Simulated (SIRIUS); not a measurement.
# Sb (Pm-3m) in SIRIUS: reference runs

Aim: a first look at Sb with PBEsol, on the cell as given and on a disturbed one.

Program: SIRIUS 7.12.0. These are calculated values, not measurements. Logs are shortened: lines on timing, memory, paths and dates and some standing lists are left out, and cuts for length are marked. The log counts tension as positive stress, the text compression.

### Step 1. The structure

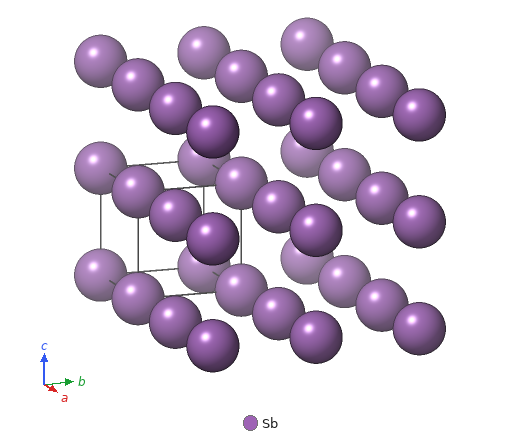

The structure, seen slightly off an axis (antimony purple).

This isn't the form of Sb at room conditions, which is rhombohedral.

### Step 2. Single point, PBEsol

The input, sirius.json:

```json
{
  "control": {
    "processing_unit": "cpu",
    "verbosity": 2,
    "num_bands_to_print": 14,
    "print_forces": true,
    "print_stress": true
  },
  "parameters": {
    "electronic_structure_method": "pseudopotential",
    "xc_functionals": ["XC_GGA_X_PBE_SOL", "XC_GGA_C_PBE_SOL"],
    "gk_cutoff": 9.0,
    "pw_cutoff": 18.0,
    "ngridk": [8, 8, 8],
    "shiftk": [0, 0, 0],
    "smearing": "fermi_dirac",
    "smearing_width": 0.0018374661,
    "num_bands": 14,
    "num_mag_dims": 0,
    "num_dft_iter": 100,
    "energy_tol": 1e-08,
    "density_tol": 1e-06
  },
  "iterative_solver": {
    "type": "davidson",
    "min_tolerance": 1e-10
  },
  "mixer": {
    "type": "anderson",
    "beta": 0.7,
    "max_history": 8
  },
  "settings": {
    "tol_ne": 1e-10,
    "pseudo_grid_cutoff": 6.5
  },
  "unit_cell": {
    "lattice_vectors": [
      [5.971534553817, 0.0, 0.0],
      [0.0, 5.971534553817, 0.0],
      [0.0, 0.0, 5.971534553817]
    ],
    "atom_coordinate_units": "lattice",
    "atom_types": ["Sb"],
    "atom_files": {
      "Sb": "Sb.json"
    },
    "atoms": {
      "Sb": [
        [0.0, 0.0, 0.0]
      ]
    }
  }
}
```

Potentials or basis: PseudoDojo 0.4.1 PBEsol standard (scalar relativistic).

Command:

```
upf_to_json Sb.upf
OMP_NUM_THREADS=1 sirius.scf --input=sirius.json --output=out.json --task=0
```

Output:

```text
[info] SIRIUS version : 7.12.0
[info] number of MPI ranks           : 1
[info] MPI grid                      : 1 1
[info] maximum number of OMP threads : 1
[fft] FFT context for density and potential
[fft] =====================================
[fft]   comm size                             : 1
[fft]   plane wave cutoff                     : 18
[fft]   grid size                             : 40 40 40   total : 64000
[fft]   grid limits                           : -19 20   -19 20   -19 20
[fft]   number of G-vectors within the cutoff : 10432
[fft]   local number of G-vectors             : 10432
[fft]   number of G-shells                    : 587
[fft] FFT context for coarse grid
[fft] =====================================
[fft]   comm size                             : 1
[fft]   plane wave cutoff                     : 18
[fft]   grid size                             : 40 40 40   total : 64000
[fft]   grid limits                           : -19 20   -19 20   -19 20
[fft]   number of G-vectors within the cutoff : 10432
[fft]   local number of G-vectors             : 10432
[fft]   number of G-shells                    : 587
[unit cell] lattice vectors
[unit cell]   a1 :       5.9715345538      0.0000000000      0.0000000000
[unit cell]   a2 :       0.0000000000      5.9715345538      0.0000000000
[unit cell]   a3 :       0.0000000000      0.0000000000      5.9715345538
[unit cell] reciprocal lattice vectors
[unit cell]   b1 :       1.0521893913      0.0000000000      0.0000000000
[unit cell]   b2 :       0.0000000000      1.0521893913      0.0000000000
[unit cell]   b3 :       0.0000000000      0.0000000000      1.0521893913
[unit cell] unit cell volume :       212.94029382 [a.u.^3]
[unit cell] 1/sqrt(omega)    :         0.06852848
[unit cell] MT volume        :         0.00000000 ( 0.00%)
[unit cell] IT volume        :       212.94029382 (100.00%)
[unit cell] number of atom types : 1
[unit cell] type id : 0 symbol : Sb mt_radius :  14.330000 num_atoms : 1
[unit cell] total number of atoms : 1
[unit cell] number of symmetry classes : 1
[unit cell] number of PAW atoms : 0
[unit cell] atom id  type id  class id             position                      vector_field
[unit cell] ------------------------------------------------------------------------------------------
[unit cell]      0        0        0      0.00000   0.00000   0.00000      0.00000   0.00000   0.00000
[unit cell] atom id         position (Cartesian, a.u.)
[unit cell] ---------------------------------------------
[unit cell]      0       0.000000    0.000000    0.000000
[unit cell] class id : 0 atom id : 0
[unit cell] minimum bond length:     5.971535
[unit cell] total number of pseudo wave-functions: 9
[sym] space group number   : 221
[sym] international symbol : Pm-3m
[sym] Hall symbol          : -P 4 2 3
[sym] space group transformation matrix :
[sym]   1.0000  0.0000  0.0000
[sym]   0.0000  1.0000  0.0000
[sym]   0.0000  0.0000  1.0000
[sym] space group origin shift :
[sym]   0.0000  0.0000  0.0000
[sym] number of space group operations  : 48
[sym] number of magnetic group operations : 48
[sym] metric tensor error: 0.0000e+00
[sym] rotation matrix error: 0.0000e+00
[sym] symmetry operations
[... list of symmetry operations ...]
[atom type] label          : Sb
[... 176 lines left out ...]
[find] Total energy                   :     -90.77974255 (Ha),    -181.55948511 (Ry)
[find] Free energy (E-TS)             :     -90.78001013 (Ha),    -181.56002025 (Ry)
[find] band gap (eV)                  :       0.00000000
[find] Efermi                         :       0.34336753
[find] iteration : 3, RMS (target) : 1.8092e-04 (1.0000e-06) , energy difference (target) : -6.8945e-06 (1.0000e-08)
[find] | SCF iteration   4 out of 100|
[diagonalize] iterative solver tolerance (occupied, empty): 1.80924e-05 1.80924e-05
[diagonalize] average number of iterations: 3
[find] Total energy                   :     -90.77974362 (Ha),    -181.55948723 (Ry)
[... 28 lines left out ...]
[find] | SCF iteration   8 out of 100|
[diagonalize] iterative solver tolerance (occupied, empty): 2.71574e-07 2.71574e-07
[diagonalize] average number of iterations: 3.05714
[find] Total energy                   :     -90.77974385 (Ha),    -181.55948770 (Ry)
[find] Free energy (E-TS)             :     -90.78001142 (Ha),    -181.56002285 (Ry)
[find] band gap (eV)                  :       0.00000000
[find] Efermi                         :       0.34340070
[find] iteration : 8, RMS (target) : 2.1371e-06 (1.0000e-06) , energy difference (target) : -2.0153e-09 (1.0000e-08)
[find] bands are converged : true
[find] iterative solver converged : false
[find] +------------------------------+
[find] | SCF iteration   9 out of 100|
[find] +------------------------------+
[diagonalize] iterative solver tolerance (occupied, empty): 1.35787e-07 1.35787e-07
[diagonalize] average number of iterations: 1.74286
[diagonalize] Lowest band energies
[diagonalize] ik:    0   -0.722039   -0.722039   -0.716742   -0.716742   -0.716742   -0.094994    0.460541    0.460541    0.460541    0.605378    0.605378    0.631084    1.089569    1.122170
[diagonalize] ik:    1   -0.722011   -0.721338   -0.716940   -0.716940   -0.716726   -0.087193    0.383625    0.468007    0.468007    0.612332    0.628721    0.706503    0.979965    0.979965
[diagonalize] ik:    2   -0.721942   -0.719639   -0.717419   -0.717419   -0.716689   -0.064714    0.277643    0.488440    0.488440    0.632832    0.651569    0.842674    0.882090    0.882091
[diagonalize] ik:    3   -0.721873   -0.717933   -0.717894   -0.717894   -0.716651   -0.032762    0.191992    0.514137    0.514137    0.664404    0.688546    0.809212    0.809212    0.813424
[diagonalize] ik:    4   -0.721844   -0.718091   -0.718091   -0.717224   -0.716635   -0.013047    0.153982    0.527423    0.527423    0.688163    0.730156    0.756939    0.774778    0.780148
[diagonalize] ...
[diagonalize] ik:   30   -0.719649   -0.718760   -0.718760   -0.716947   -0.714446    0.104177    0.251965    0.251965    0.425628    0.462046    0.630447    0.630447    0.735759    1.057461
[diagonalize] ik:   31   -0.719136   -0.719114   -0.719114   -0.715540   -0.715540    0.094949    0.297119    0.297119    0.320273    0.540333    0.572427    0.572427    0.732126    1.136512
[diagonalize] ik:   32   -0.719358   -0.719342   -0.719097   -0.715525   -0.714799    0.116895    0.263393    0.310637    0.329627    0.516609    0.542801    0.587120    0.692172    1.155596
[diagonalize] ik:   33   -0.719584   -0.719324   -0.719324   -0.715150   -0.714415    0.140216    0.277345    0.277345    0.334998    0.498033    0.556758    0.556758    0.650193    1.209782
[diagonalize] ik:   34   -0.719557   -0.719557   -0.719557   -0.714403   -0.714403    0.165644    0.290670    0.290670    0.290670    0.527320    0.527320    0.527320    0.604342    1.300284
[find] Charges and magnetic moments
[find] --------------------------------------------------------------------------------
[find] total charge          : 15.000000
[find] Energy
[find] --------------------------------------------------------------------------------
[find] valence_eval_sum               :      -6.37556750
[find] <rho|V^{XC}>                   :     -13.80259546
[find] <rho|E^{XC}>                   :     -22.48429073
[find] <mag|B^{XC}>                   :       0.00000000
[find] <rho|V^{H}>                    :      44.53911854
[find] one-electron contribution      :     -37.11209058 (Ha),     -74.22418115 (Ry)
[find] hartree contribution           :      22.26955927
[find] xc contribution                :     -22.48429073
[find] ewald contribution             :     -53.45292128
[find] PAW contribution               :       0.00000000
[find] smearing (-TS)                 :      -0.00026758
[find] SCF correction                 :      -0.00000053
[find] Total energy                   :     -90.77974385 (Ha),    -181.55948770 (Ry)
[find] Free energy (E-TS)             :     -90.78001143 (Ha),    -181.56002285 (Ry)
[find] band gap (eV)                  :       0.00000000
[find] Efermi                         :       0.34340082
[find] iteration : 9, RMS (target) : 5.3164e-07 (1.0000e-06) , energy difference (target) : -5.7852e-10 (1.0000e-08)
[find] bands are converged : true
[find] iterative solver converged : false
[find] converged after 10 SCF iterations!
[find] Charges and magnetic moments
[find] --------------------------------------------------------------------------------
[find] total charge          : 15.000000
[find] Energy
[find] --------------------------------------------------------------------------------
[find] valence_eval_sum               :      -6.37556750
[find] <rho|V^{XC}>                   :     -13.80259546
[find] <rho|E^{XC}>                   :     -22.48429073
[find] <mag|B^{XC}>                   :       0.00000000
[find] <rho|V^{H}>                    :      44.53911854
[find] one-electron contribution      :     -37.11209058 (Ha),     -74.22418115 (Ry)
[find] hartree contribution           :      22.26955927
[find] xc contribution                :     -22.48429073
[find] ewald contribution             :     -53.45292128
[find] PAW contribution               :       0.00000000
[find] smearing (-TS)                 :      -0.00026758
[find] SCF correction                 :      -0.00000053
[find] Total energy                   :     -90.77974385 (Ha),    -181.55948770 (Ry)
[find] Free energy (E-TS)             :     -90.78001143 (Ha),    -181.56002285 (Ry)
[find] band gap (eV)                  :       0.00000000
[find] Efermi                         :       0.34340082
[ground_state] === stress tensor components [kbar] ===
[ground_state] === stress_kin ===
[ground_state] -48947.438829    0.000000    0.000000
[ground_state]     0.000000-48947.438829   -0.000000
[ground_state]     0.000000   -0.000000-48947.438829
[ground_state] === stress_har ===
[ground_state] -10256.286031    0.000000    0.000000
[ground_state]     0.000000-10256.286031   -0.000000
[ground_state]     0.000000   -0.000000-10256.286031
[ground_state] === stress_ewald ===
[ground_state] 24617.840130    0.000000   -0.000000
[ground_state]     0.00000024617.840130    0.000000
[ground_state]    -0.000000    0.00000024617.840130
[ground_state] === stress_vloc ===
[ground_state]  7271.684898   -0.000000    0.000000
[ground_state]    -0.000000 7271.684898   -0.000000
[ground_state]     0.000000   -0.000000 7271.684898
[ground_state] === stress_xc ===
[ground_state] -11843.544126    0.000000    0.000000
[ground_state]     0.000000-11843.544126    0.000000
[ground_state]     0.000000    0.000000-11843.544126
[ground_state] === stress_core ===
[ground_state] 18264.573315    0.000000    0.000000
[ground_state]     0.00000018264.573315    0.000000
[ground_state]     0.000000    0.00000018264.573315
[ground_state] === stress_nonloc ===
[ground_state] 20940.254286    0.000000   -0.000000
[ground_state]     0.00000020940.254286    0.000000
[ground_state]    -0.000000    0.00000020940.254286
[ground_state] === stress_us_nl ===
[ground_state] 20940.254286    0.000000   -0.000000
[ground_state]     0.00000020940.254286    0.000000
[ground_state]    -0.000000    0.00000020940.254286
[ground_state] === stress_total ===
[ground_state]    47.083643   -0.000000    0.000000
[ground_state]    -0.000000   47.083643   -0.000000
[ground_state]     0.000000   -0.000000   47.083643
[ground_state] ==== total Forces in Ha/bohr =====
[ground_state] atom:    0, force:       0.0000000      0.0000000      0.0000000
[ground_state] ==== ultrasoft contribution from Qij =====
[ground_state] atom:    0, force:       0.0000000      0.0000000      0.0000000
[ground_state] ==== non-local contribution from Beta-projector =====
[ground_state] atom:    0, force:       0.0000000      0.0000000      0.0000000
[ground_state] ==== contribution from local potential =====
[ground_state] atom:    0, force:       0.0000000      0.0000000      0.0000000
[ground_state] ==== contribution from core density =====
[ground_state] atom:    0, force:       0.0000000      0.0000000      0.0000000
[ground_state] ==== Ewald forces from ions =====
[ground_state] atom:    0, force:       0.0000000      0.0000000      0.0000000
[~DFT_ground_state] local op. applied: 11253
[~DFT_ground_state] evp. work count: 3244.87
[~DFT_ground_state] number of iterative solver steps: 930
```

Wall time 16 s (1 thread of AMD EPYC 7R43 (Zen 3), shared host); peak memory 0.2 GiB.

Results:

| Item | Value |
| --- | --- |
| Free energy | -2470.2500 eV |
| Pressure | -4.7 GPa |
| Band gap on the k mesh | none (metal or under the smearing width) |

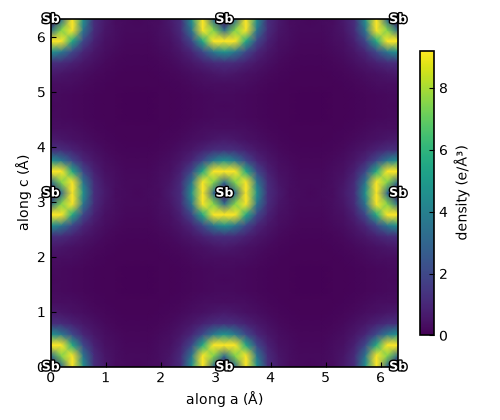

Electron density as the program wrote it (valence pseudo-density with augmentation) in the ac plane at y = 0.000 (fractional), which holds Sb.

(Continued in part 2 of 2.)
